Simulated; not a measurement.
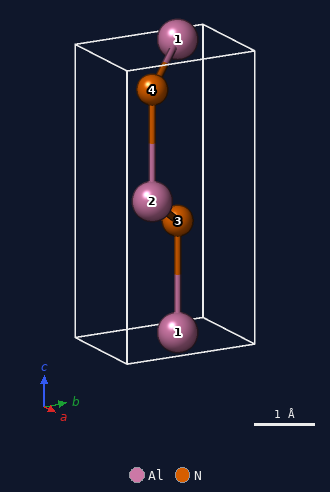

The structure (ball-and-stick view of the cell of the calculation, seen slightly off an axis; atoms are numbered from 1 in the order of the input). An atom can appear more than once, as a periodic image. Near neighbours in the periodic cell (some may lie outside the picture): Al has 4 N at 1.90 to 1.91 Å; N has 4 Al at 1.90 to 1.91 Å.

## AlN: single-point calculation

System: AlN (P6₃mc, 4 atoms in the cell).
Method: DFT, PBE, plane waves, PAW, no spin polarisation.

The structure derives from an entry of the Crystallography Open Database. Some settings of this run were made unusual or wrong on purpose. Figures and captions count atoms from 1; the log counts them from 0 in places.

**Input**
```yaml
crystal:
  lattice:
    - [3.130230491908, -2.886762633685e-11, 0.0]
    - [-1.565115245929, 2.710859125707, 0.0]
    - [0.0, 0.0, 5.0180689062]
  atoms:
    - { symbol: Al, position: [0.3333333333333, 0.6666666666667, 0.0017302439] }
    - { symbol: Al, position: [0.6666666666667, 0.3333333333333, 0.5017302439] }
    - { symbol: "N", position: [0.3333333333333, 0.6666666666667, 0.3832697561] }
    - { symbol: "N", position: [0.6666666666667, 0.3333333333333, 0.8832697561] }
basis:
  ecutwfc: 420
  ecutrho_ratio: 4
kpoints:
  mp_grid: { grid: [12, 11, 9] }
hamiltonian:
  xc: pbe
scf:
  occupations: { method: gaussian, width: 0.05 }
  max_iter: 50
output:
  forces: true
  stress: true
```

Run as:
```bash
dft run input.yaml --threads 4 --pin off --max-ram 7168MiB --backend cpu --events-out ev --progress --plain --runs-dir out
```

**What the program printed**
```
Warning: crystal.symmetry: narrowed to the stabiliser of the k-point mesh — unitary ops 12 → 2; excluded 10 operations that carry a point of the 12×11×9 mesh (shift [0, 0, 0]) off the mesh (the run samples exactly the mesh kpoints.mp_grid names, as under crystal.symmetry.detect: false, and its converged state has the mesh's symmetry, not the crystal's; ε∞, the Born charges and the force constants of a linear response (`dielectric:` by the response, `phonons.method: dfpt`) are averaged over those of the crystal's operations that the state keeps within a tolerance, where `mesh_tensors`, `unaveraged_element` or `gamma_mean_max_change_ev_ang2` stands beside them; a row that `dielectric.field_direction` solves alone is averaged likewise, with nothing beside; a Γ-centred mesh of equal divisions is mapped onto itself by every operation and keeps the whole group, as does a half-shifted one under kpoints.further_shifts: images)
Engine: dft, aarch64-unknown-linux-gnu
Pseudopotentials: kind: paw
Pseudopotential: Al, paw, valence charge 3, recommended cutoff 420 eV (normal), Al.paw
Pseudopotential: N, paw, valence charge 5, recommended cutoff 420 eV (normal), N.paw
Functional definition: PBE
  parameter kappa = 0.804
  parameter beta = 0.06672455060314922
  exchange = pbe_x(kappa = kappa, mu = beta*pi^2/3)
  correlation = pbe_c(beta = beta)
Crystal: 4 atoms, lattice volume = 42.581 Å³
Basis set: ecut = 420 eV, 833 PW (Γ), exchange–correlation on 48×48×72 points (8 copies of the dense FFT grid, shifted against one another)
Bands: 12, of which v1, the nominal top of the filled ones, is band 8 counted from 1 (7 counted from 0)
Symmetry: 2 space group operations
k-points: 335 of 1188 (time reversal used)
Non-local potential: Al, projectors of the file, l = 0: 2, l = 1: 2, l = 2: 1
Non-local potential: N, projectors of the file, l = 0: 2, l = 1: 2, l = 2: 1
PAW form: soft (Blöchl's): semilocal exchange-correlation on the pseudo side does not see the compensation charge
PAW one-centre angular grid: Al, 110 points (default); XC on 64 Gauss nodes
PAW one-centre angular grid: N, 110 points (default); XC on 64 Gauss nodes
Initial density: superposition of atomic densities (neutral atoms: chi_scale 0, normalization atom), corrected by the library's trained network
Initial wavefunctions: pseudopotential atomic-orbital guess
Functional: x = pbe(κ = 0.804, μ = 0.2195149727645171), c = pbe(β = 0.06672455060314922)
SCF iter   1: F=—  HF=-1848.507727 eV  |F-HF|=—  |Δ(HF+E_count)|=         —  Δρ=8.18e-4  dr2=1.35e-4  ethr=1.77e-3  ⟨swp⟩=5.5  Hψ=26165  notcnv=0
preconditioner: auto → none  [insulator: Δε(μ)=4.030 eV  Ē_g=12.983 eV  σ=0.050 eV  W_gap=1.00  n_scr=2 (ndim 8)  ℏωp=22.8 eV  f_vac=0.000  D(μ)=0.00/eV (n_scr^D=0)  ε∞_Penn≈4.1]
SCF iter   2: F=—  HF=-1848.508025 eV  |F-HF|=—  |Δ(HF+E_count)|=   2.98e-4  Δρ=3.93e-4  dr2=1.95e-5  ethr=8.44e-7  ⟨swp⟩=2.3  Hψ=9114  notcnv=0
SCF iter   3: F=—  HF=-1848.507951 eV  |F-HF|=—  |Δ(HF+E_count)|=   7.39e-5  Δρ=7.25e-5  dr2=9.56e-7  ethr=1.22e-7  ⟨swp⟩=2.3  Hψ=6551  notcnv=0
iter 4 did not close the SCF: its close was put off for the readings that it lacked (scf_convergence_deferred on its scf_iter line)
SCF iter   4: F=-1848.507954 eV  HF=-1848.507954 eV  |F-HF|=9.70e-9  |Δ(HF+E_count)|=   2.67e-6  Δρ=8.98e-6  dr2=1.51e-8  ethr=5.98e-9  ⟨swp⟩=2.0  Hψ=6626  notcnv=0
iter 5 did not close the SCF: its close was put off for the readings that it lacked (scf_convergence_deferred on its scf_iter line)
SCF iter   5: F=-1848.507954 eV  HF=-1848.507954 eV  |F-HF|=6.22e-10  |Δ(HF+E_count)|=   1.19e-8  Δρ=2.31e-6  dr2=1.00e-9  ethr=9.45e-11  ⟨swp⟩=2.5  Hψ=6772  notcnv=0
SCF iter   6: F=-1848.507954 eV  HF=-1848.507954 eV  |F-HF|=5.91e-12  |Δ(HF+E_count)|=  3.09e-10  Δρ=2.93e-7  dr2=1.46e-11  ethr=6.26e-12  ⟨swp⟩=1.2  Hψ=11638  notcnv=0
SCF 1 converged in 6 iterations: F = -1848.507954 eV  dr2 = 1.46e-11
  greatest PAW one-centre occupation: 0.787 electrons in one spin orbital (limit 2), on the N atom at site 3 (counted from 0), in its partial waves of l = 0
SCF converged after 6 iterations
Free energy (F): -1848.507954 eV
Harris-Foulkes:  -1848.507954 eV  (|F-HF|=5.91e-12)
Internal energy: -1848.507954 eV  (E = F + TS)
E sigma→0 (E₀):  -1848.507954 eV
Fermi energy:    8.959961 eV
--- Per-component energies (eV) ---
  E_band       = 27.851233
  E_kinetic    = 317.318456
  E_local      = -451.610241  (includes V_loc(G=0)·N_el)
  E_nonlocal   = 110.504803
  E_hartree    = 156.642336
  E_xc         = -203.249383
  E_vxc        = -215.379138  (∫ρ·V_xc dr)
  E_paw        = -1190.066818  (= ΣΔE_a)
  E_vpaw       = -46.267490  (= ΣTr[D̂ρ^β])
  E_aug_tail   = 0.000195  (compensation charges beyond the density's cutoff)
  E_ewald      = -588.047301
  E_smearing   = -0.000000  (= −TS)
  E_closure    = -0.000000  (closes the sum)
  Σ components = -1848.507954   (vs F -1848.507954, Δ=0.00e0)
--- Forces (eV/Å), atoms counted from 1 ---
  atom   1  Al     0.00000218    -0.00000603     0.00004512
  atom   2  Al    -0.00000218     0.00000603     0.00004512
  atom   3  N      0.00000269    -0.00000056    -0.00006830
  atom   4  N     -0.00000269     0.00000056    -0.00006830
  max |Σ_I F_I| component: 4.64e-5 eV/Å
--- Stress (GPa, compression-positive) ---
        0.003044       0.000142       0.000000
        0.000142       0.002540      -0.000000
        0.000000      -0.000000       0.000690
  P = ⅓ Tr σ = 0.0021 GPa (0.021 kbar)
```

**Outcome**

```tsv
quantity	value
outcome	converged
space group (tolerance 0.01 Å)	P6₃mc (186)
electrons treated	16
free energy	−1848.5080 eV
Fermi energy	8.960 eV
pressure	0.00 GPa
largest force (length of the vector)	under 0.001 eV/Å
hardware	4 threads of Arm Neoverse V2, 24 GiB of memory available, shared host
wall time	3.8 s (CPU time 15 s)
peak memory	0.48 GiB
```

The input was spoiled on purpose: a mesh that breaks the symmetry (`kpoints.mp_grid.grid`). It hardly changed the energy here: the run converged to that of the sound run within 1 meV per atom. Warnings of the run: the k-point mesh lowers the symmetry that the run can use.
